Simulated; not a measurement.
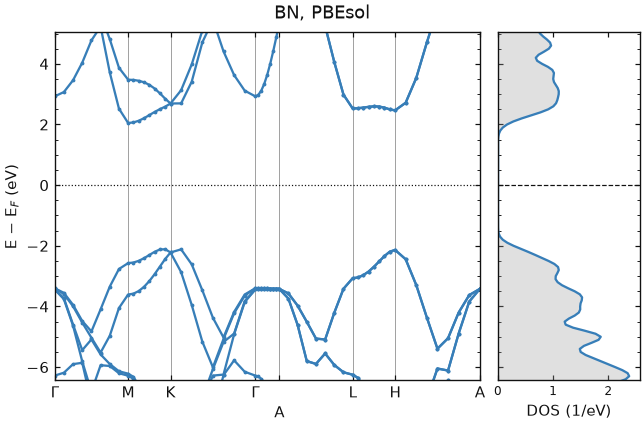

Band structure and density of states. Energies are counted from the Fermi level. The path runs straight from each named point to the next. The DOS curve is built from the levels of the k mesh with Gaussians 0.55 eV wide, which also blur the band edges; ripples of that width can come from the mesh.

**What lattice type does the k path imply?**

A hexagonal (primitive) lattice: the path Γ–M–K–Γ–A–L–H–A runs through the special points of its Brillouin zone.

System: layered hexagonal BN, space group P6_3/mmc (No. 194), 4 atoms in the cell.

Space group P6_3/mmc (No. 194). a = 2.498 Å, b = 2.498 Å, c = 6.636 Å, α = 90.00°, β = 90.00°, γ = 120.00°
```tsv
atom	site	symmetry	x	y	z
N	2d	-6m2	0.6667	0.3333	0.2500
B	2c	-6m2	0.6667	0.3333	0.7500
```

Level of theory: PBEsol, all-electron LAPW, no spin polarisation, no spin-orbit coupling, 12×12×4 k mesh, Fermi-Dirac smearing of 0.05 eV.

**What does the band structure say about the gap?**

The bands leave a gap. The gap along this path is 4.16 eV and indirect, from the valence-band top between M and K to the conduction-band bottom at M; the smallest direct gap is 4.60 eV, at H. At H the top valence band lies only 0.02 eV lower.

**What are the direct gaps at Γ, M and H?**

The direct gaps are 6.33 eV at Γ, 4.62 eV at M and 4.60 eV at H.

LDA, GGA and most meta-GGA functionals understate gaps.

The PBEsol band structure behind this (4 atoms in its input) took 11 s on 2 threads of Arm Neoverse V2, with a peak memory of 0.39 GiB. The command was `dft run input.yaml --threads 2 --pin off --max-ram 8192MiB --backend cpu --events-out ev --progress --plain --runs-dir out`. The host was shared with other jobs. The program was a development build.
